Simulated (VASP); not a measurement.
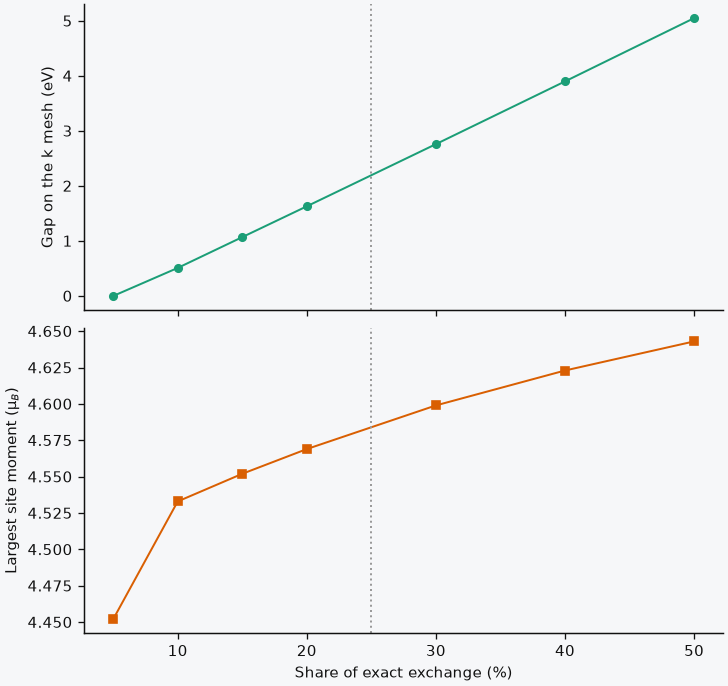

Smallest gap on the k mesh (over both spins) and largest site moment. One run is left out (dotted line).

System: rocksalt MnO, space group Fm-3m, 2 atoms in the primitive cell; cubic a = 4.444 Å. The share of exact exchange is varied in an unscreened hybrid of PBE base. Method: VASP PAW PBE potentials, release 64 (Mn_pv, O), collinear spin, ferromagnetic start, no spin-orbit coupling, 5×5×5 k mesh, 520 eV cutoff, Fermi-Dirac smearing of 0.05 eV (VASP 6.6.1). The state is ferromagnetic throughout.

| share of exact exchange | gap (eV) | moment (μB) |
| --- | --- | --- |
| 5 % | none | 4.45 |
| 10 % | 0.51 | 4.53 |
| 15 % | 1.07 | 4.55 |
| 20 % | 1.63 | 4.57 |
| 30 % | 2.76 | 4.60 |
| 40 % | 3.90 | 4.62 |
| 50 % | 5.05 | 4.64 |

> Estimate the gap at 25 %.

A straight line through the gapped points gives 2.20 eV; the run gives 2.19 eV and a moment of 4.58 μB.

There is no gap on the mesh up to 5 %; one has opened at 10 % (0.51 eV) and it reaches 5.05 eV at 50 %. The largest site moment rises from 4.45 to 4.64 μB.

The k mesh is coarse, so the values aren't converged, least of all with exact exchange. The PAW data sets were made with another functional. A cell with one magnetic atom can't hold antiferromagnetic order, which such compounds often take. The cell was derived from a database entry in an earlier step, so it needn't be the measured one. An odd mesh through Γ misses points on the zone boundary, where band edges often lie. So large a share of exact exchange usually overstates gaps.

Time and hardware: 8 timed runs behind this (inputs of 2 atoms) took 5.1 to 5.9 min of wall time each (median 5.8 min), on one MPI rank of Intel Xeon Platinum 8488C (Sapphire Rapids). Launch command: `mpirun -np 1 vasp_std > vasp.out`. The hosts were shared with other jobs, which can slow a run.
